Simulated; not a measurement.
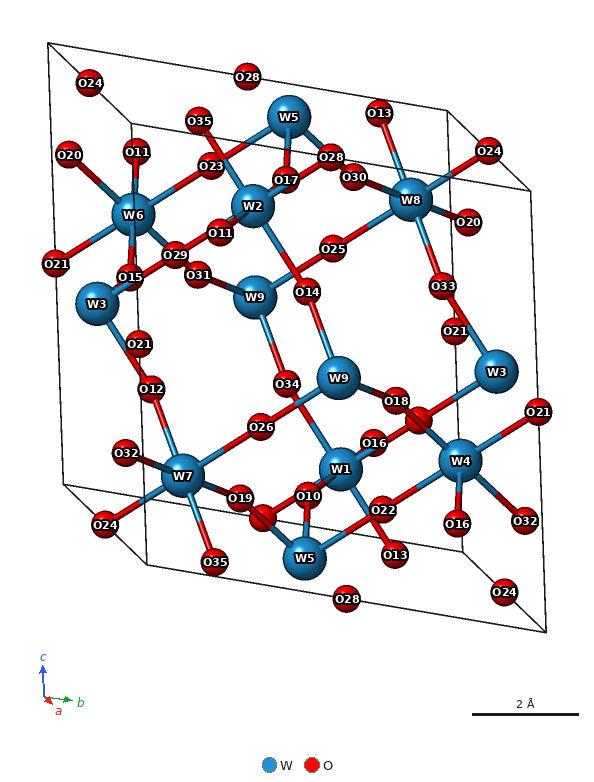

The input geometry (ball-and-stick view of the cell of the calculation, seen slightly off an axis; atoms are numbered from 1 in the order of the input). An atom can appear more than once, as a periodic image. Near neighbours in the periodic cell (some may lie outside the picture): W has 6 O at 1.91 to 1.92 Å; W has 5 O at 1.91 to 1.92 Å; O has 2 W at 1.91 to 1.92 Å.

Geometry relaxation, with input and output: W₉O₂₆ (part 1 of 4)

W₉O₂₆ (defect cell, 35 atoms in the cell), computed with DFT PBE+U, scalar-relativistic, plane waves, PAW, Ueff = 6.2 eV on W d, no spin polarisation.

The structure derives from a Materials Project entry. It belongs to a series of runs on one base structure; here: O vacancy (site l), charge +0, atoms relaxed at the host's cell. Figures and captions count atoms from 1; the log counts them from 0 in places.

## Input file
```yaml
crystal:
  lattice:
    - [-7.4434686775, 0.0, -3.8272518368]
    - [3.7217343388, 6.446232967, -3.8272518368]
    - [3.7217343388, -6.446232967, -3.8272518368]
  atoms:
    - { symbol: W, position: [0.1666666667, 0.6666666667, 0.1666666667] }
    - { symbol: W, position: [0.8333333333, 0.3333333333, 0.8333333333] }
    - { symbol: W, position: [0.5, 0.0, 0.5] }
    - { symbol: W, position: [0.8333333333, 0.8333333333, 0.3333333333] }
    - { symbol: W, position: [0.5, 0.5, 0.0] }
    - { symbol: W, position: [0.1666666667, 0.1666666667, 0.6666666667] }
    - { symbol: W, position: [0.6666666667, 0.1666666667, 0.1666666667] }
    - { symbol: W, position: [0.3333333333, 0.8333333333, 0.8333333333] }
    - { symbol: W, position: [1.0, 0.5, 0.5] }
    - { symbol: O, position: [0.3333333333, 0.5475779807, 0.1190886859] }
    - { symbol: O, position: [1.0, 0.2142446474, 0.7857553526] }
    - { symbol: O, position: [0.5475779807, 0.1190886859, 0.3333333333] }
    - { symbol: O, position: [0.2142446474, 0.7857553526, 0.0] }
    - { symbol: O, position: [0.8809113141, 0.4524220193, 0.6666666667] }
    - { symbol: O, position: [0.3333333333, 0.1190886859, 0.5475779807] }
    - { symbol: O, position: [0.0, 0.7857553526, 0.2142446474] }
    - { symbol: O, position: [0.6666666667, 0.4524220193, 0.8809113141] }
    - { symbol: O, position: [0.8809113141, 0.6666666667, 0.4524220193] }
    - { symbol: O, position: [0.5475779807, 0.3333333333, 0.1190886859] }
    - { symbol: O, position: [0.2142446474, 0.0, 0.7857553526] }
    - { symbol: O, position: [1.0, 0.0, 0.5] }
    - { symbol: O, position: [0.6666666667, 0.6666666667, 0.1666666667] }
    - { symbol: O, position: [0.3333333333, 0.3333333333, 0.8333333333] }
    - { symbol: O, position: [0.5, 0.0, 1.0] }
    - { symbol: O, position: [0.1666666667, 0.6666666667, 0.6666666667] }
    - { symbol: O, position: [0.8333333333, 0.3333333333, 0.3333333333] }
    - { symbol: O, position: [0.3333333333, 0.8333333333, 0.3333333333] }
    - { symbol: O, position: [1.0, 0.5, 0.0] }
    - { symbol: O, position: [0.6666666667, 0.1666666667, 0.6666666667] }
    - { symbol: O, position: [0.4524220193, 0.6666666667, 0.8809113141] }
    - { symbol: O, position: [0.1190886859, 0.3333333333, 0.5475779807] }
    - { symbol: O, position: [0.7857553526, 0.0, 0.2142446474] }
    - { symbol: O, position: [0.4524220193, 0.8809113141, 0.6666666667] }
    - { symbol: O, position: [0.1190886859, 0.5475779807, 0.3333333333] }
    - { symbol: O, position: [0.7857553526, 0.2142446474, 0.0] }
  host:
    lattice:
      - [7.4434686775, 0.0, 0.0]
      - [-3.7217343388, 6.446232967, 0.0]
      - [0.0, 0.0, 3.8272518368]
    atoms:
      - { symbol: W, position: [0.5, 0.5, 0.0] }
      - { symbol: W, position: [0.0, 0.5, 0.0] }
      - { symbol: W, position: [0.5, 0.0, 0.0] }
      - { symbol: O, position: [0.2142446474, 0.4284892948, 0.0] }
      - { symbol: O, position: [0.5715107052, 0.7857553526, 0.0] }
      - { symbol: O, position: [0.7857553526, 0.5715107052, 0.0] }
      - { symbol: O, position: [0.7857553526, 0.2142446474, 0.0] }
      - { symbol: O, position: [0.0, 0.5, 0.5] }
      - { symbol: O, position: [0.5, 0.0, 0.5] }
      - { symbol: O, position: [0.5, 0.5, 0.5] }
      - { symbol: O, position: [0.2142446474, 0.7857553526, 0.0] }
      - { symbol: O, position: [0.4284892948, 0.2142446474, 0.0] }
basis:
  ecutwfc: 420
  xc_grid: 2
kpoints:
  mp_grid: { grid: [2, 2, 2], shift: [0.5, 0.5, 0.5] }
hamiltonian:
  xc: pbe
  hubbard: { sites: [{ species: W, l: d, u_eff: 6.2 }] }
scf:
  occupations: { method: gaussian, width: 0.01 }
output:
  forces: true
  stress: false
  eigenvalues: true
  charged_corrections: { defect_position: [0.66666667, 0.88091131, 0.45242202] }
  write_density: true
  write_potential: true
  elf: true
  volumetric_format: npy
relax:
  adjacent_minimum: "off"
  f_tol: 0.025
  max_steps: 45
```

Machine: 4 threads of Arm Neoverse V2, 24 GiB of memory available, shared host.

Launched with:
```bash
dft run input.yaml --threads 4 --pin off --max-ram 10240MiB --backend cpu --events-out ev --progress --plain --runs-dir out
```

## Output
```
W: projections on atomic orbitals take those of the free atom [Kr 4d10 4f14] 5s2 5p6 5d4 6s2, of charge +0.00 (hamiltonian.pseudopotentials.projection_atoms); the dataset's partial waves leave at most 6.5e-5 of an orbital's norm unspanned inside its sphere
O: projections on atomic orbitals take those of the free atom [He] 2s2 2p4, of charge +0.00 (hamiltonian.pseudopotentials.projection_atoms); the dataset's partial waves leave at most 1.9e-8 of an orbital's norm unspanned inside its sphere
Engine: dft, aarch64-unknown-linux-gnu
Pseudopotentials: kind: paw
Pseudopotential: W, paw, valence charge 14, recommended cutoff 420 eV (normal), W.paw
Pseudopotential: O, paw, valence charge 6, recommended cutoff 420 eV (normal), O.paw
Functional definition: PBE
  parameter kappa = 0.804
  parameter beta = 0.06672455060314922
  exchange = pbe_x(kappa = kappa, mu = beta*pi^2/3)
  correlation = pbe_c(beta = beta)
Crystal: 35 atoms, lattice volume = 550.921 Å³
Basis set: ecut = 420 eV, 10735 PW (Γ), exchange–correlation on 120×120×120 points (8 copies of the dense FFT grid, shifted against one another)
Bands: 176, of which v1, the nominal top of the filled ones, is band 141 counted from 1 (140 counted from 0)
Symmetry: 2 space group operations
Space group: C2 (ITA 5), of the structure as read, at distance tolerance 8.2e-5 Å
k-points: 3 of 8 (time reversal used)
Non-local potential: W, projectors of the file, l = 0: 3, l = 1: 2, l = 2: 2, l = 3: 1
Non-local potential: O, projectors of the file, l = 0: 2, l = 1: 2, l = 2: 1
PAW form: soft (Blöchl's): semilocal exchange-correlation on the pseudo side does not see the compensation charge
PAW one-centre angular grid: W, 590 points (default); XC on 64 Gauss nodes
PAW one-centre angular grid: O, 110 points (default); XC on 64 Gauss nodes
Initial density: superposition of atomic densities (chi_scale 0.1, normalization cell, long waves of neutral atoms under a Hubbard term (reshape's long-wave potential 0.12 eV rms, cloud 2.28 Å wide))
Initial wavefunctions: pseudopotential atomic-orbital guess
Functional: x = pbe(κ = 0.804, μ = 0.2195149727645171), c = pbe(β = 0.06672455060314922)
SCF iter   1: F=—  HF=-108181.400995 eV  |F-HF|=—  |Δ(HF+E_count)|=         —  Δρ=1.28e-1  dr2=9.96e1  ethr=3.10e-3  ⟨swp⟩=6.0  Hψ=1777  notcnv=0  defer=58
preconditioner: auto → LDOS  [insulator: Δε(μ)=0.048 eV  Ē_g=12.498 eV  σ=0.010 eV  W_gap=0.57  n_scr=128 (ndim 8)  ℏωp=22.9 eV  f_vac=0.201  D(μ)=71.04/eV (n_scr^D=1060)  ε∞_Penn≈4.4  β→1.0]
SCF iter   2: F=—  HF=-108162.549204 eV  |F-HF|=—  |Δ(HF+E_count)|=    1.89e1  Δρ=9.96e-2  dr2=2.70e1  ethr=3.10e-3  ⟨swp⟩=3.0  Hψ=1189  notcnv=0  defer=91
preconditioner: auto → Resta (q_TF=auto, 2.440 Å⁻¹)  ε∞=5.2  [insulator: Δε(μ)=0.040 eV  Ē_g=11.216 eV  σ=0.010 eV  W_gap=0.99  n_scr=128 (ndim 8)  ℏωp=22.9 eV  f_vac=0.268  D(μ)=1.55/eV (n_scr^D=0)  ε∞_Penn≈5.2  vacuum switching on, ρ_ref=9.1e-3 e/Å³  β→0.5]
SCF iter   3: F=—  HF=-108159.816540 eV  |F-HF|=—  |Δ(HF+E_count)|=    2.73e0  Δρ=3.98e-2  dr2=5.73e0  ethr=3.10e-3  ⟨swp⟩=3.0  Hψ=958  notcnv=0  defer=85
SCF iter   4: F=—  HF=-108160.016691 eV  |F-HF|=—  |Δ(HF+E_count)|=   2.00e-1  Δρ=2.25e-2  dr2=3.66e0  ethr=2.03e-3  ⟨swp⟩=2.7  Hψ=867  notcnv=0  defer=87
SCF iter   5: F=—  HF=-108159.894265 eV  |F-HF|=—  |Δ(HF+E_count)|=   1.22e-1  Δρ=8.54e-3  dr2=5.25e-1  ethr=1.30e-3  ⟨swp⟩=3.0  Hψ=687  notcnv=0  defer=87
SCF iter   6: F=—  HF=-108159.889415 eV  |F-HF|=—  |Δ(HF+E_count)|=   4.85e-3  Δρ=3.50e-3  dr2=6.52e-2  ethr=1.86e-4  ⟨swp⟩=2.0  Hψ=627  notcnv=0  defer=87
SCF iter   7: F=—  HF=-108159.917031 eV  |F-HF|=—  |Δ(HF+E_count)|=   2.76e-2  Δρ=2.20e-3  dr2=2.62e-2  ethr=2.31e-5  ⟨swp⟩=4.0  Hψ=730  notcnv=0  defer=87
SCF iter   8: F=—  HF=-108159.928711 eV  |F-HF|=—  |Δ(HF+E_count)|=   1.17e-2  Δρ=2.19e-3  dr2=2.69e-2  ethr=9.29e-6  ⟨swp⟩=3.0  Hψ=781  notcnv=0  defer=87
SCF iter   9: F=—  HF=-108159.939494 eV  |F-HF|=—  |Δ(HF+E_count)|=   1.08e-2  Δρ=2.21e-3  dr2=4.81e-2  ethr=9.29e-6  ⟨swp⟩=3.0  Hψ=744  notcnv=0  defer=87
SCF iter  10: F=—  HF=-108159.954375 eV  |F-HF|=—  |Δ(HF+E_count)|=   1.49e-2  Δρ=2.52e-3  dr2=6.24e-2  ethr=9.29e-6  ⟨swp⟩=3.7  Hψ=847  notcnv=0  defer=87
SCF iter  11: F=—  HF=-108159.963894 eV  |F-HF|=—  |Δ(HF+E_count)|=   9.52e-3  Δρ=1.87e-3  dr2=2.68e-2  ethr=9.29e-6  ⟨swp⟩=3.7  Hψ=847  notcnv=0  defer=87
SCF iter  12: F=—  HF=-108159.974005 eV  |F-HF|=—  |Δ(HF+E_count)|=   1.01e-2  Δρ=1.98e-3  dr2=3.07e-2  ethr=9.29e-6  ⟨swp⟩=3.3  Hψ=643  notcnv=0  defer=89
SCF iter  13: F=—  HF=-108159.994238 eV  |F-HF|=—  |Δ(HF+E_count)|=   2.02e-2  Δρ=1.30e-3  dr2=7.69e-3  ethr=9.29e-6  ⟨swp⟩=5.0  Hψ=899  notcnv=0  defer=89
SCF iter  14: F=—  HF=-108160.010674 eV  |F-HF|=—  |Δ(HF+E_count)|=   1.64e-2  Δρ=9.83e-4  dr2=8.57e-3  ethr=2.73e-6  ⟨swp⟩=4.7  Hψ=1186  notcnv=0  defer=89
SCF iter  15: F=—  HF=-108160.010107 eV  |F-HF|=—  |Δ(HF+E_count)|=   5.67e-4  Δρ=5.99e-4  dr2=2.61e-3  ethr=2.73e-6  ⟨swp⟩=3.3  Hψ=988  notcnv=0  defer=88
SCF iter  16: F=—  HF=-108160.005401 eV  |F-HF|=—  |Δ(HF+E_count)|=   4.71e-3  Δρ=8.87e-4  dr2=4.88e-3  ethr=9.27e-7  ⟨swp⟩=3.0  Hψ=989  notcnv=0  defer=88  recentre
SCF iter  17: F=—  HF=-108160.010403 eV  |F-HF|=—  |Δ(HF+E_count)|=   5.00e-3  Δρ=5.07e-4  dr2=1.64e-3  ethr=9.27e-7  ⟨swp⟩=3.3  Hψ=955  notcnv=0  defer=88
SCF iter  18: F=—  HF=-108160.011312 eV  |F-HF|=—  |Δ(HF+E_count)|=   9.09e-4  Δρ=9.99e-5  dr2=5.34e-5  ethr=5.82e-7  ⟨swp⟩=2.3  Hψ=954  notcnv=0  defer=88
SCF iter  19: F=—  HF=-108160.011324 eV  |F-HF|=—  |Δ(HF+E_count)|=   1.21e-5  Δρ=9.05e-5  dr2=4.50e-5  ethr=1.89e-8  ⟨swp⟩=3.0  Hψ=857  notcnv=0  defer=88
SCF iter  20: F=-108160.011345 eV  HF=-108160.011347 eV  |F-HF|=1.60e-6  |Δ(HF+E_count)|=   2.22e-5  Δρ=4.11e-5  dr2=8.99e-6  ethr=5.54e-9  ⟨swp⟩=19.3  Hψ=5533  notcnv=0
SCF 1 converged in 20 iterations: F = -108160.011345 eV  dr2 = 8.99e-6
  greatest PAW one-centre occupation: 1.000 electrons in one spin orbital (limit 2), on the W atom at site 8 (counted from 0), in its partial waves of l = 0
relax step   1: F+E_penalty+E_count = -108160.01134494 eV  Δ(F+E_penalty+E_count) = +0.000e0 eV  max|allowed force component| = 4.513e0 eV/Å  Δτ_max = 0.0000 Å  (20 SCF iters, dr2 threshold 1.56e-5 eV, accepted)
Initial density: handed on by an earlier stage of this run
Initial wavefunctions: those handed on with the density
iter 1 solved again at ethr=1.75e-4 eV; its pass at ethr=3.10e-3 eV (dr2=4.93e-1 eV) is discarded
SCF iter   1: F=—  HF=-108161.332361 eV  |F-HF|=—  |Δ(HF+E_count)|=         —  Δρ=1.31e-2  dr2=4.77e-1  ethr=1.75e-4  ⟨swp⟩=2.0  Hψ=1929  notcnv=0  defer=79
preconditioner: auto → Resta (q_TF=auto, 2.440 Å⁻¹)  ε∞=5.3  [insulator: Δε(μ)=0.133 eV  Ē_g=11.071 eV  σ=0.010 eV  W_gap=1.00  n_scr=128 (ndim 8)  ℏωp=22.9 eV  f_vac=0.266  D(μ)=0.00/eV (n_scr^D=0)  ε∞_Penn≈5.3  vacuum switching on, ρ_ref=8.9e-3 e/Å³]
SCF iter   2: F=—  HF=-108161.308535 eV  |F-HF|=—  |Δ(HF+E_count)|=   2.38e-2  Δρ=7.10e-3  dr2=1.14e-1  ethr=1.69e-4  ⟨swp⟩=2.3  Hψ=707  notcnv=0  defer=79
SCF iter   3: F=—  HF=-108161.321764 eV  |F-HF|=—  |Δ(HF+E_count)|=   1.32e-2  Δρ=3.09e-3  dr2=4.46e-2  ethr=4.04e-5  ⟨swp⟩=3.0  Hψ=899  notcnv=0  defer=80
SCF iter   4: F=—  HF=-108161.322822 eV  |F-HF|=—  |Δ(HF+E_count)|=   1.06e-3  Δρ=8.49e-4  dr2=3.73e-3  ethr=1.58e-5  ⟨swp⟩=2.0  Hψ=865  notcnv=0  defer=80
SCF iter   5: F=—  HF=-108161.323992 eV  |F-HF|=—  |Δ(HF+E_count)|=   1.17e-3  Δρ=5.17e-4  dr2=1.14e-3  ethr=1.32e-6  ⟨swp⟩=2.3  Hψ=786  notcnv=0  defer=80
SCF iter   6: F=—  HF=-108161.324710 eV  |F-HF|=—  |Δ(HF+E_count)|=   7.18e-4  Δρ=3.83e-4  dr2=7.28e-4  ethr=4.03e-7  ⟨swp⟩=2.0  Hψ=798  notcnv=0  defer=80
SCF iter   7: F=—  HF=-108161.324724 eV  |F-HF|=—  |Δ(HF+E_count)|=   1.44e-5  Δρ=1.43e-4  dr2=1.09e-4  ethr=2.58e-7  ⟨swp⟩=2.0  Hψ=771  notcnv=0  defer=80
SCF iter   8: F=-108161.324770 eV  HF=-108161.324786 eV  |F-HF|=1.59e-5  |Δ(HF+E_count)|=   6.15e-5  Δρ=8.85e-5  dr2=3.49e-5  ethr=3.55e-8  ⟨swp⟩=19.3  Hψ=5634  notcnv=0
SCF 2 converged in 8 iterations: F = -108161.324770 eV  dr2 = 3.49e-5
relax step   2: F+E_penalty+E_count = -108161.32476979 eV  Δ(F+E_penalty+E_count) = -1.313e0 eV  max|allowed force component| = 2.025e0 eV/Å  Δτ_max = 0.1884 Å  (8 SCF iters, dr2 threshold 1.00e-4 eV, accepted)
[... from here on the SCF iterations and repeated set-up lines of each step are left out, up to the last step ...]
SCF 3 converged in 10 iterations: F = -108161.851902 eV  dr2 = 1.80e-5
relax step   3: F+E_penalty+E_count = -108161.85190158 eV  Δ(F+E_penalty+E_count) = -5.271e-1 eV  max|allowed force component| = 2.144e0 eV/Å  Δτ_max = 0.1634 Å  (10 SCF iters, dr2 threshold 1.00e-4 eV, accepted)
SCF 4 converged in 11 iterations: F = -108161.925402 eV  dr2 = 8.32e-6
relax step   4: F+E_penalty+E_count = -108161.92540178 eV  Δ(F+E_penalty+E_count) = -7.350e-2 eV  max|allowed force component| = 1.109e0 eV/Å  Δτ_max = 0.0847 Å  (11 SCF iters, dr2 threshold 1.00e-4 eV, accepted)
SCF 5 converged in 10 iterations: F = -108161.665759 eV  dr2 = 1.46e-5
relax step   5: F+E_penalty+E_count = -108161.66575875 eV  Δ(F+E_penalty+E_count) = +2.596e-1 eV  max|allowed force component| = 1.294e0 eV/Å  Δτ_max = 0.2000 Å  (10 SCF iters, dr2 threshold 1.00e-4 eV, rejected (line search))
SCF 6 converged in 14 iterations: F = -108162.065510 eV  dr2 = 4.79e-8
relax step   6: F+E_penalty+E_count = -108162.06551042 eV  Δ(F+E_penalty+E_count) = -1.401e-1 eV  max|allowed force component| = 2.885e-1 eV/Å  Δτ_max = 0.0797 Å  (14 SCF iters, accepted)
SCF 7 converged in 7 iterations: F = -108162.087958 eV  dr2 = 2.30e-6
relax step   7: F+E_penalty+E_count = -108162.08795752 eV  Δ(F+E_penalty+E_count) = -2.245e-2 eV  max|allowed force component| = 2.033e-1 eV/Å  Δτ_max = 0.0344 Å  (7 SCF iters, dr2 threshold 5.63e-6 eV, accepted)
SCF 8 converged in 7 iterations: F = -108162.098837 eV  dr2 = 3.74e-7
relax step   8: F+E_penalty+E_count = -108162.09883688 eV  Δ(F+E_penalty+E_count) = -1.088e-2 eV  max|allowed force component| = 2.893e-1 eV/Å  Δτ_max = 0.0142 Å  (7 SCF iters, dr2 threshold 2.80e-6 eV, accepted)
SCF 9 converged in 6 iterations: F = -108162.141713 eV  dr2 = 3.08e-5
relax step   9: F+E_penalty+E_count = -108162.14171337 eV  Δ(F+E_penalty+E_count) = -4.288e-2 eV  max|allowed force component| = 1.884e-1 eV/Å  Δτ_max = 0.0727 Å  (6 SCF iters, dr2 threshold 4.15e-5 eV, accepted)
SCF 10 converged in 7 iterations: F = -108162.125066 eV  dr2 = 6.13e-6
relax step  10: F+E_penalty+E_count = -108162.12506649 eV  Δ(F+E_penalty+E_count) = +1.665e-2 eV  max|allowed force component| = 3.457e-1 eV/Å  Δτ_max = 0.0447 Å  (7 SCF iters, dr2 threshold 1.50e-5 eV, rejected (line search))
SCF 11 converged in 12 iterations: F = -108162.169746 eV  dr2 = 3.00e-8
relax step  11: F+E_penalty+E_count = -108162.16974596 eV  Δ(F+E_penalty+E_count) = -2.803e-2 eV  max|allowed force component| = 1.069e-1 eV/Å  Δτ_max = 0.0224 Å  (12 SCF iters, accepted)
SCF 12 converged in 7 iterations: F = -108162.182183 eV  dr2 = 2.59e-6
relax step  12: F+E_penalty+E_count = -108162.18218303 eV  Δ(F+E_penalty+E_count) = -1.244e-2 eV  max|allowed force component| = 5.911e-2 eV/Å  Δτ_max = 0.0243 Å  (7 SCF iters, dr2 threshold 3.68e-6 eV, accepted)
SCF 13 converged in 6 iterations: F = -108162.182884 eV  dr2 = 7.96e-7
relax step  13: F+E_penalty+E_count = -108162.18288356 eV  Δ(F+E_penalty+E_count) = -7.005e-4 eV  max|allowed force component| = 2.035e-2 eV/Å  Δτ_max = 0.0060 Å  (6 SCF iters, dr2 threshold 1.07e-6 eV, accepted)
iter 1 solved again at ethr=2.83e-10 eV; its pass at ethr=3.10e-3 eV (dr2=7.98e-7 eV) is discarded
SCF iter   1: F=—  HF=-108162.182884 eV  |F-HF|=—  |Δ(HF+E_count)|=         —  Δρ=1.24e-5  dr2=7.98e-7  ethr=2.83e-10  ⟨swp⟩=1.0  Hψ=1242  notcnv=0
preconditioner: auto → Resta (q_TF=auto, 2.440 Å⁻¹)  ε∞=5.2  [insulator: Δε(μ)=0.518 eV  Ē_g=11.237 eV  σ=0.010 eV  W_gap=1.00  n_scr=128 (ndim 8)  ℏωp=22.9 eV  f_vac=0.267  D(μ)=0.00/eV (n_scr^D=0)  ε∞_Penn≈5.2  vacuum switching on, ρ_ref=9.2e-3 e/Å³]
SCF iter   2: F=—  HF=-108162.182884 eV  |F-HF|=—  |Δ(HF+E_count)|=   4.52e-8  Δρ=5.81e-6  dr2=1.70e-7  ethr=2.83e-10  ⟨swp⟩=2.0  Hψ=751  notcnv=0
SCF iter   3: F=-108162.182884 eV  HF=-108162.182884 eV  |F-HF|=2.76e-8  |Δ(HF+E_count)|=   7.80e-9  Δρ=3.02e-6  dr2=4.44e-8  ethr=3.55e-11  ⟨swp⟩=9.0  Hψ=3394  notcnv=0
SCF 14 converged in 3 iterations: F = -108162.182884 eV  dr2 = 4.44e-8
relax step  14: F+E_penalty+E_count = -108162.18288410 eV  Δ(F+E_penalty+E_count) = -5.352e-7 eV  max|allowed force component| = 2.034e-2 eV/Å  Δτ_max = 0.0000 Å  (3 SCF iters, accepted)
```

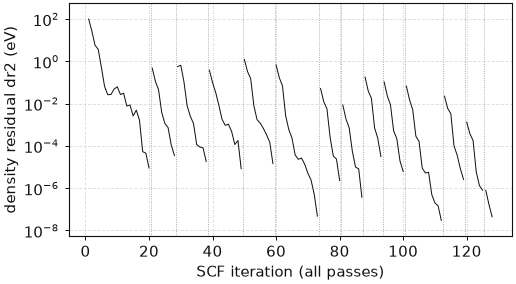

Convergence of the self-consistent field: density residual dr2 against the SCF iteration. The dotted lines part the SCF passes of the relaxation: geometry steps, rejected trials and re-solves on a re-selected basis. The 14 passes take 3 to 20 iterations each, 128 in all.

Run time: the PBE+U relaxation behind this (35 atoms in its input) took 5.1 min (wall time) on 4 threads of Arm Neoverse V2. The machine was shared, so the time is rough. The program was a development build.
